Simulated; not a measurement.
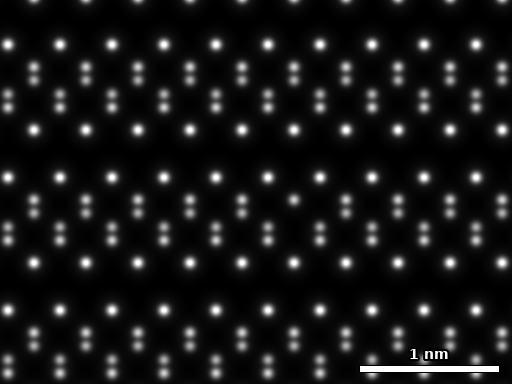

Dark-field STEM-like image of ZrSe₃ (P2_1/m, No. 11) along [100]. The image is simulated as a sum over atoms of Z^1.6, blurred by a 0.53 Å probe (no channelling). The probe carries 15 % of its weight in a tail 2.5 times as wide. The display is stretched by a gamma of 0.65; percentages refer to the linear signal.

The sample is 1 repeat (5.5 Å) thick. One point defect was put into the perfect crystal, without relaxing the atoms around it. Brightness is counted from the darkest point of the image. Host structure: coordinates from a relaxation with the program, DFT, PAW plane waves, r2scan.

Where is the defect (in Å from the left and the top edge), and what does its contrast suggest?

At about 21 Å from the left and 15 Å from the top. The column has all but vanished there, which points to a vacancy or a much lighter atom. The column holds 1 atom (Se) through the sample, and one Se atom is missing, so its peak vanishes.

Time and hardware: the run behind this (8 atoms in its input) took 3.9 min (wall time) on 2 threads of Arm Neoverse V1, with a peak memory of 1.1 GiB. The host was shared with other jobs. The program was a development build.
